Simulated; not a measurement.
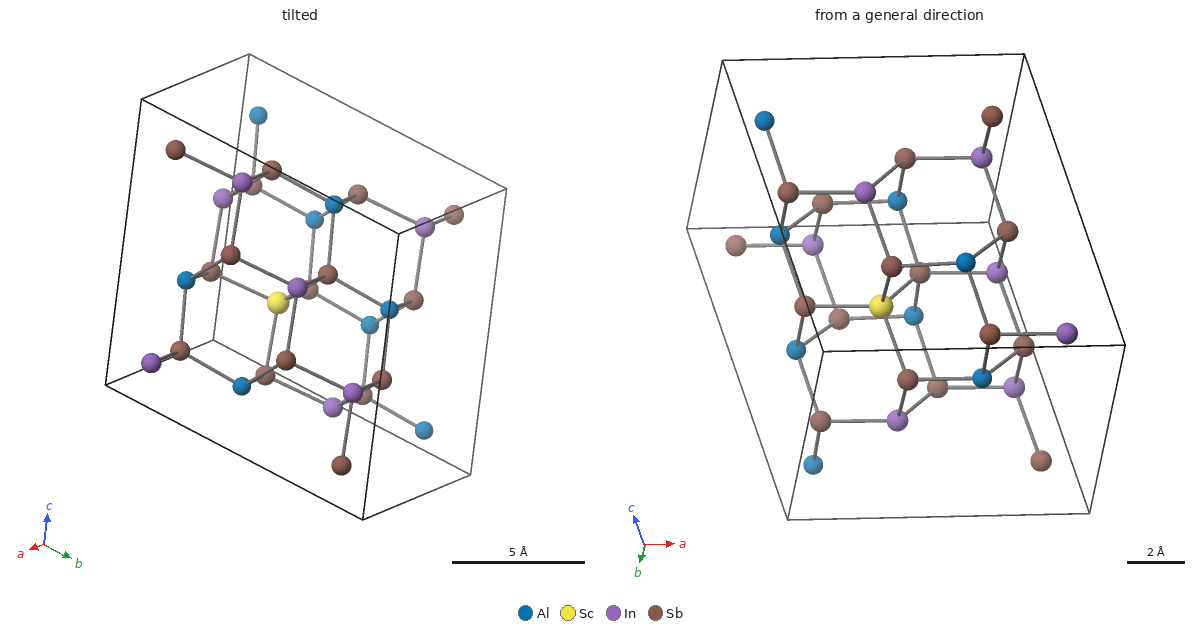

Crystal structure, ball-and-stick style, seen slightly off an axis and from a general direction. The supercell is drawn as a box. The host is AlInSb2, in a cell of 32 sites, and the cell is neutral.

What defect is present?

Scandium on an indium site (a substitutional impurity). It is bonded to four Sb in a distorted tetrahedral arrangement at about 2.8 Å.

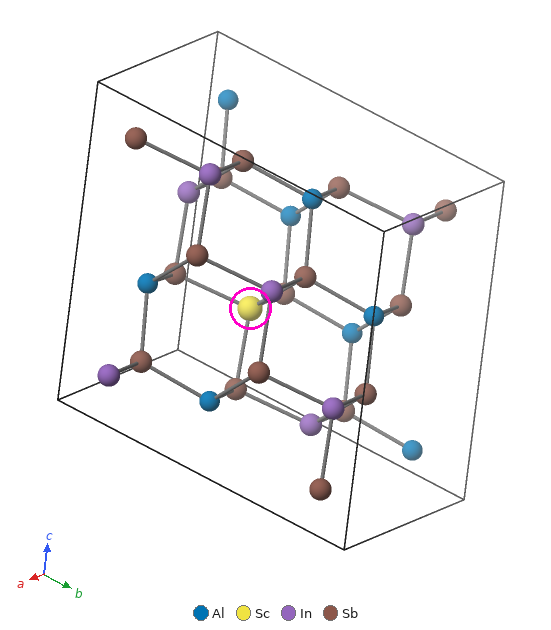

The same cell with a ring at the defect's site.

The atoms were relaxed in the host's cell with DFT PBE, scalar-relativistic, plane waves, PAW.

Time and hardware: the PBE relaxation behind this (32 atoms in its input) took 2 min of wall time on 4 threads of Arm Neoverse V2, with a peak memory of 3.4 GiB. The machine was shared, so the time is rough. The program was a development build.
